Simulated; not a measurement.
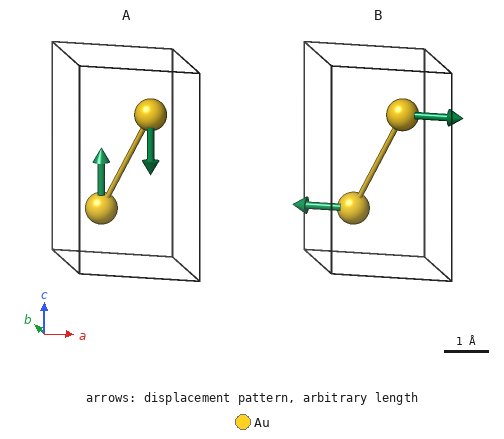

Modes of solid Au, space group P6₃/mmc (No. 194), at the zone centre (one member of each degenerate set). Displacements are drawn as green arrows; their common scale and sign are arbitrary. Style: ball-and-stick. Shown: the conventional cell, slightly off an axis. Lengths and directions refer to the drawn axes.

The calculation used DFT r2SCAN, scalar-relativistic, plane waves, PAW.

The frequencies depend somewhat on the k-mesh and the smearing.

Give the symmetry species and the selection rules of each.

A is B₁g, silent by symmetry (neither infrared- nor Raman-active) (135 cm⁻¹). B is E₂g, Raman-active by symmetry (34 cm⁻¹). The crystal has a centre of inversion, so no mode is both. In a metal the free carriers screen the infrared response.

Timing: the r2SCAN phonon run behind this took 16 min on one thread of Intel Xeon 6975P-C (Granite Rapids), with a peak memory of 2.5 GiB. The host was shared with other jobs. The program was a development build.
